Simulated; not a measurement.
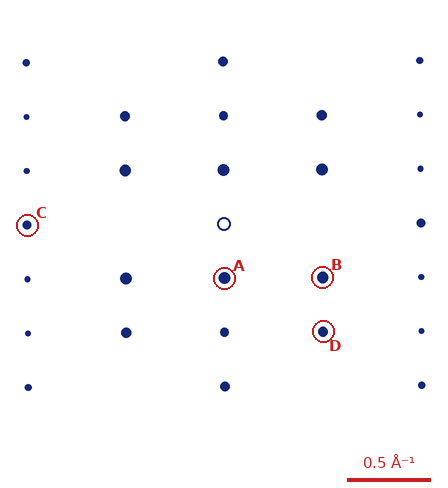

Kinematic zone-axis pattern, calculated for 100 keV electrons with B = 0.3 Å². The zone axis points towards the electron source and the pattern is seen from the source side.

Tl, space group P6_3/mmc (No. 194), a = 3.539 Å, c = 5.562 Å (hexagonal axes). Structure: the end point of a relaxation with the program, DFT, r2SCAN, plane waves (500 eV) with PAW, scalar-relativistic.

```
Tl
1.0
     3.53901    0.00000    0.00000
    -1.76951    3.06487    0.00000
     0.00000    0.00000    5.56249
Tl
2
Direct
  0.33333 0.66667 0.25000
  0.66667 0.33333 0.75000
```

Spot A is indexed 0 -1 0 and spot B 2 -2 -1.

Give hkl for C, D.

C = 2A − 2B = -4 2 2 (d = 0.843 Å). D = A + B = 2 -3 -1 (d = 1.134 Å).

Give [uvw].

The cross product of A and B is parallel to [102]; every spot obeys hu + kv + lw = 0.

What are the spacings of A and B and the angle between them?

d(A) = 3.065 Å, d(B) = 1.477 Å, and the angle is 61.2°.

The r2SCAN relaxation behind this (2 atoms in its input) needed 69 s on one thread (processor not recorded). The program was a development build.
